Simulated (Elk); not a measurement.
## Energy of Pd along an even scaling of the cell

System: Pd (Fm-3m, 1 atom in the cell).
Method: Kohn-Sham DFT of a periodic cell, PBE, APW+lo converged, no spin polarisation (Elk 11.2.3 (patched build)).

The 7 runs differ only in the geometry, by an even scaling of the cell at fixed fractional positions. The structure derives from an entry of the Crystallography Open Database.

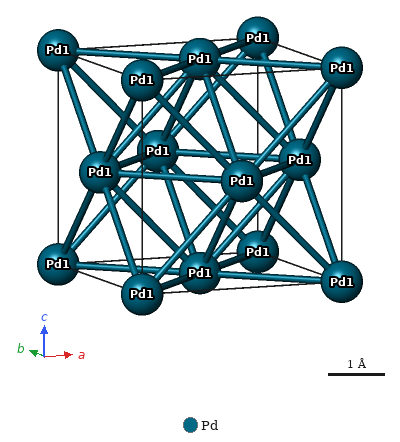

Figure 1. The structure of run 4 (ball-and-stick view of the cell 4 times as large as that of the calculation, set on its symmetry axes, seen slightly off an axis; atoms are numbered from 1 in the order of the input). An atom can appear more than once, as a periodic image.

**Input file (elk.in) of run 4**
```
tasks
  0

xctype
  20

rgkmax
  10.0

gmaxvr
  20.0

lmaxapw
  10

lmaxo
  8

nrmtscf
  1.5

nxlo
  2

lorbcnd
  .true.

nempty
  8

epspot
  1e-06

epsengy
  1e-05

maxscl
  120

stype
  3

swidth
  0.001837466

tforce
  .true.

sppath
  './'

avec
  0.00000000000 3.67835190158 3.67835190158
  3.67835190158 0.00000000000 3.67835190158
  3.67835190158 3.67835190158 0.00000000000

atoms
  1
  'Pd.in'
  1
  0.0000000000 0.0000000000 0.0000000000   0.000 0.000 0.000

ngridk
  12 12 12
```

**Species file Pd.in of run 4**
```
 'Pd'                                       : spsymb
 'palladium'                                : spname
  -46.0000                                  : spzn
   193991.7927                              : spmass
  0.294884E-06    2.4400    40.2224    500    : rminsp, rmt, rmaxsp, nrmt
  14                                        : nstsp
   1   0   1   2.00000  T                   : nsp, lsp, ksp, occsp, spcore
   2   0   1   2.00000  T
   2   1   1   2.00000  T
   2   1   2   4.00000  T
   3   0   1   2.00000  T
   3   1   1   2.00000  T
   3   1   2   4.00000  T
   3   2   2   4.00000  T
   3   2   3   6.00000  T
   4   0   1   2.00000  F
   4   1   1   2.00000  F
   4   1   2   4.00000  F
   4   2   2   4.00000  F
   4   2   3   6.00000  F
   1                                        : apword
    0.1500   0  F                           : apwe0, apwdm, apwve
   0                                        : nlx
   6                                        : nlorb
   0   2                                    : lorbl, lorbord
    0.1500   0  F                           : lorbe0, lorbdm, lorbve
    0.1500   1  F
   1   2                                    : lorbl, lorbord
    0.1500   0  F                           : lorbe0, lorbdm, lorbve
    0.1500   1  F
   2   2                                    : lorbl, lorbord
    0.1500   0  F                           : lorbe0, lorbdm, lorbve
    0.1500   1  F
   0   2                                    : lorbl, lorbord
    0.1500   0  F                           : lorbe0, lorbdm, lorbve
   -3.1379   0  T
   1   2                                    : lorbl, lorbord
    0.1500   0  F                           : lorbe0, lorbdm, lorbve
   -1.8352   0  T
   2   2                                    : lorbl, lorbord
    0.1500   0  F                           : lorbe0, lorbdm, lorbve
   -0.1522   0  T
```

Command:
```bash
OMP_NUM_THREADS=2 elk
```

Run 2 differs from it as follows:
```diff
-  0.00000000000 3.67835190158 3.67835190158
-  3.67835190158 0.00000000000 3.67835190158
-  3.67835190158 3.67835190158 0.00000000000
+  0.00000000000 3.62863834938 3.62863834938
+  3.62863834938 0.00000000000 3.62863834938
+  3.62863834938 3.62863834938 0.00000000000
```

**Results, with one run withheld**

```tsv
run	volume per atom (Å³)	free energy per atom, from the lowest run given (meV)
1	13.865	87.33
2	14.160	?
3	14.455	27.70
4	14.750	11.21
5	15.045	2.34
6	15.340	0.00
7	15.635	3.63
```

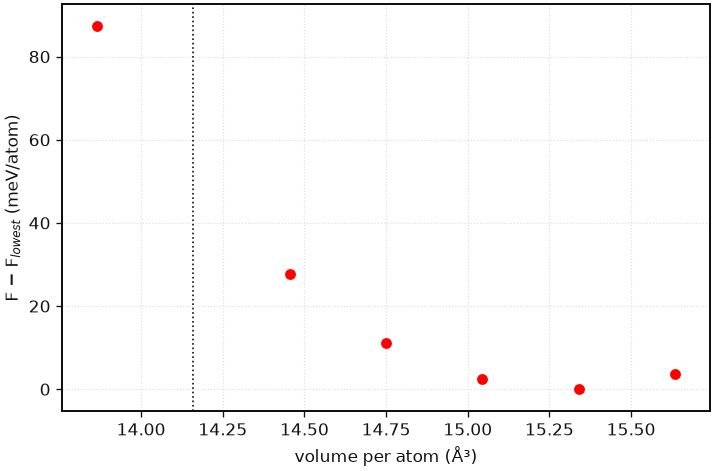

Figure 2. Free energy per atom of the runs given; the dotted line marks run 2.

Estimate the energy of run 2 from the others.

A cubic polynomial in V^(−2/3) (the Birch–Murnaghan form), fitted to the 6 runs given, misses them by at most 0.04 meV per atom. With x = V^(−2/3) − 0.16568 Å⁻², it reads F = 8.1624 + 4811.6 x + 7.1735e+05 x² + 3.0728e+06 x³ (meV per atom). At run 2 it gives 52.68 meV per atom, and the run itself gives 52.64. The fit has its minimum at 15.301 Å³ per atom, where V d²F/dV² gives 168 GPa: the bulk modulus at this level, since symmetry fixes the shape and the positions.

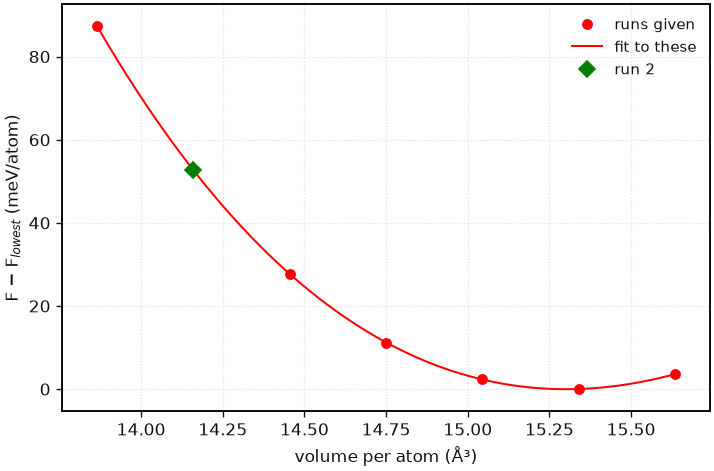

Figure 3. The fit and the withheld run.

**End of the output (run 2)**
```
[...]
 Madelung                    :     -6126.4487097723
 xc potential                :     -188.11821024932
 exchange                    :     -141.74965613270
 correlation                 :     -2.4699394502562
 electron entropic           :    -0.68173564318317E-03
 total energy                :     -5047.0487549069



Charges :
 core                        :    28.00000000
 valence                     :    18.00000000
 interstitial                :    1.228914274
 muffin-tins (core leakage)
  species : 1 (Pd)
   atom 1                    :    44.77108573     ( -0.2316589828E-05)
 total in muffin-tins        :    44.77108573
 total calculated charge     :    46.00033053
 total charge                :    46.00000000
 error                       :   0.3305282256E-03

┌──────────────────────────────┐
│ Self-consistent loop stopped │
└──────────────────────────────┘

Wrote STATE.OUT

Warning : forces can be off the total's slope at a low rgkmax or by a GGA

Forces :
 species :    1 (Pd)
  atom :    1
   Hellmann-Feynman          :     0.00000000   -0.00000000    0.00000000
   IBS                       :    -0.00000000    0.00000000   -0.00000000
   total force               :     0.00000000    0.00000000    0.00000000
   total magnitude           :     0.00000000
```

The program warns: forces can be off the total's slope: 2 to 8 per cent in diamond at rgkmax 7 and under, 4e-4 Ha/bohr in iron by PBE: check them with a larger rgkmax.

Run times: 7 timed runs behind this (PBE equation of state) took 17 to 19 s of wall time each (median 19 s), on 2 threads of Arm Neoverse V1. The hosts were shared, so the times are rough.
